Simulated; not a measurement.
# Cu3N: Wannier-function calculation

System: Cu3N (Pm-3m, 4 atoms in the cell).
Method: DFT, PBE, plane waves, PAW.

The structure derives from an entry of the Crystallography Open Database. The geometry comes from this level: r2SCAN.

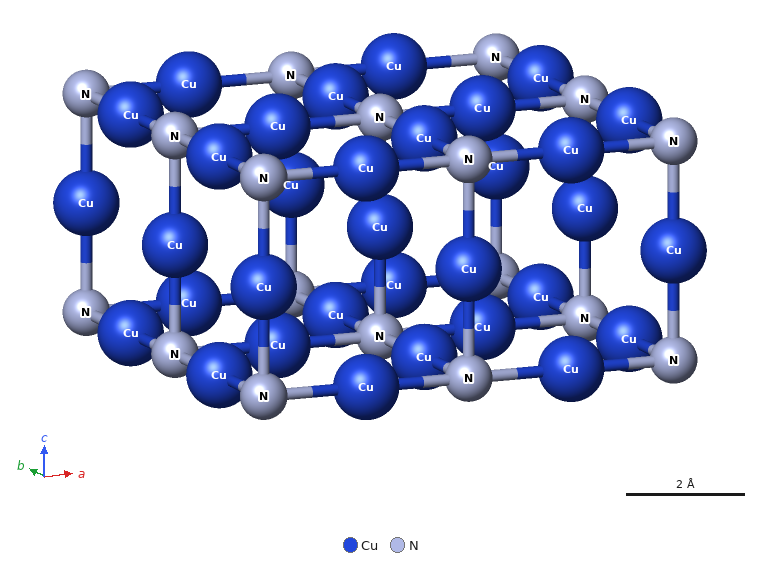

The input geometry (ball-and-stick view of the cell of the calculation, repeated 2 × 2 × 1, seen slightly off an axis). An atom can appear more than once, as a periodic image. Near neighbours in the periodic cell (some may lie outside the picture): Cu has 2 N at 1.89 Å; N has 6 Cu at 1.89 Å.

The input
```yaml
crystal:
  lattice:
    - [3.7893700625, 0.0, 0.0]
    - [0.0, 3.7893700625, 0.0]
    - [0.0, 0.0, 3.7893700625]
  atoms:
    - { symbol: Cu, position: [0.5, 0.0, 0.0] }
    - { symbol: Cu, position: [0.0, 0.5, 0.0] }
    - { symbol: Cu, position: [0.0, 0.0, 0.5] }
    - { symbol: "N", position: [0.0, 0.0, 0.0] }
kpoints:
  mp_grid: { grid: [6, 6, 6] }
  band_path:
    path:
      - [[0.0, 0.0, 0.0], [1.895448506692e-51, 0.5, -2.964764896782e-35], [0.5, 0.5, -1.69415136959e-35], [0.0, 0.0, 0.0], [0.5, 0.5, 0.5], [1.895448506692e-51, 0.5, -2.964764896782e-35]]
      - [[0.5, 0.5, 0.5], [0.5, 0.5, -1.69415136959e-35]]
    npoints: 10
hamiltonian:
  xc: pbe
scf:
  occupations: { method: fermi_dirac, width: 0.02 }
  n_extra_bands: 6
output:
  forces: false
  stress: false
  eigenvalues: true
  wannier:
    kmesh: [4, 4, 4]
    projections: [{ species: "N", l: s, shell: 2 }, { species: "N", l: p, shell: 2 }]
    minimise: true
    write_hr: true
    conv_tol: 1.0e-08
    max_iter: 1000
    disentanglement: { window: [17.64, 3.53] }
```

Command:
```bash
dft run input.yaml --threads 4 --pin off --max-ram 3686MiB --backend cpu --events-out ev --progress --plain --runs-dir out
```

The program's output
```
Error: invalid value for `output.wannier.disentanglement.window`: [17.64, 3.53] eV must be finite with min < max
```

What the run reported

- outcome: refused by the program
- space group (tolerance 0.01 Å): Pm-3m (221)
- hardware: 4 threads of Arm Neoverse V2, 24 GiB of memory available, shared host

What went wrong

Some settings of this run were drawn to be unusual or wrong. The program refused the input: “invalid value for `output.wannier.disentanglement.window`: [17.64, 3.53] eV must be finite with min < max”

The run behind this (4 atoms in its input) lasted 0.05 s of wall time on 4 threads of Arm Neoverse V2. The machine was shared with other jobs. The program was a development build.
